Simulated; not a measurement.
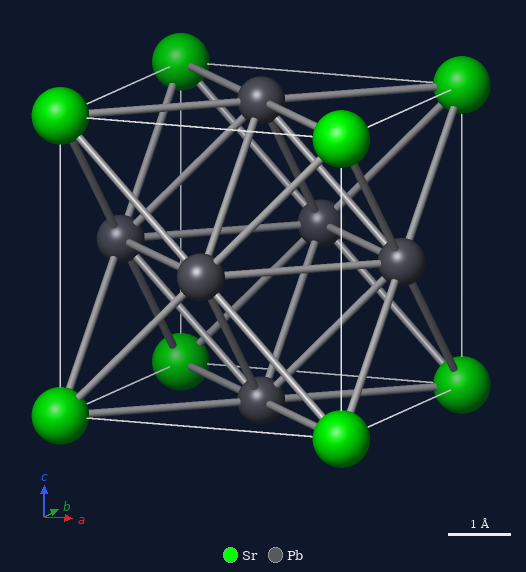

Starting structure of crystalline SrPb$_{3}$ (built on the database_221 type). The picture is a ball-and-stick view of the cell of the calculation, seen slightly off an axis.

Case: structure listed in a database for this formula (Pm-3m, No. 221).

Level of theory: DFT PBE, scalar-relativistic, plane waves, PAW.

Input
```yaml
crystal:
  lattice:
    - [5.0048222633, 0.0, 0.0]
    - [0.0, 5.0048222633, 0.0]
    - [0.0, 0.0, 5.0048222633]
  atoms:
    - { symbol: Sr, position: [0.0, 0.0, 0.0] }
    - { symbol: Pb, position: [0.0, 0.5, 0.5] }
    - { symbol: Pb, position: [0.5, 0.0, 0.5] }
    - { symbol: Pb, position: [0.5, 0.5, 0.0] }
basis:
  ecutwfc: 420
kpoints:
  mp_grid: { grid: [10, 10, 10] }
hamiltonian:
  xc: pbe
scf:
  occupations: { method: gaussian, width: 0.1 }
output:
  forces: true
  stress: true
  eigenvalues: true
relax:
  adjacent_minimum: "off"
  f_tol: 0.01
  max_steps: 80
  cell: { stress_tol: 0.05 }
```

Command:
```bash
dft run input.yaml --threads 1 --pin off --max-ram 2560MiB --backend cpu --events-out ev --progress --plain --runs-dir out
```

Q: Predict the outcome.

A: After 1 accepted move (2 points after the start) the energy has fallen by 2.7 meV per atom. All forces vanish by symmetry, so only the cell relaxes. Pressure: 1.02 GPa at the start and −0.01 GPa at the end. The SCF was repeated once at an unchanged geometry on a basis and grid sized afresh for the cell, which shifted the energy by 0.1 meV per atom at most. No atom moves by more than 0.005 Å relative to the cell. Cell: a = b = c 5.005 → 5.051 Å (+0.9 %). Volume +2.8 %. Among the contacts that change: Sr1–Pb2 3.539 → 3.571 Å, Pb2–Pb3 3.539 → 3.571 Å. The space group stays Pm-3m (No. 221).

History of the run:

```
step  E − E(0), meV/atom  pressure, GPa  volume, Å³/atom                      note
   0                0.00           1.02           31.340                          
   1               -2.61          -0.01           32.213                          
   2               -2.70          -0.01           32.213  same geometry, new basis
```

After the run, drawn alike:

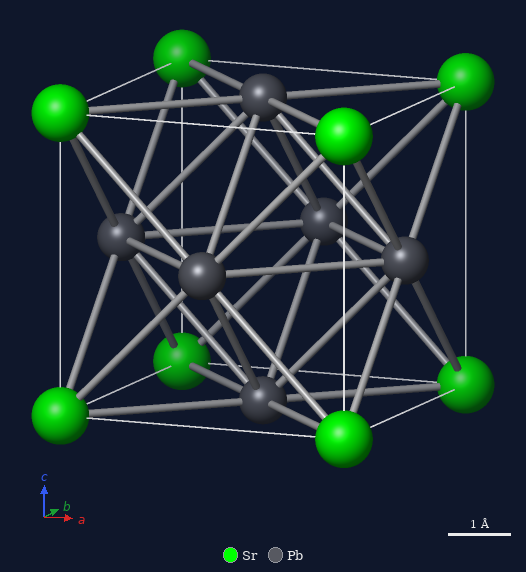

The PBE cell relaxation behind this (4 atoms in its input) took 1.7 min on one thread of AMD EPYC (Zen 3), with a peak memory of 0.51 GiB. The host was shared with other jobs. The program was a development build.
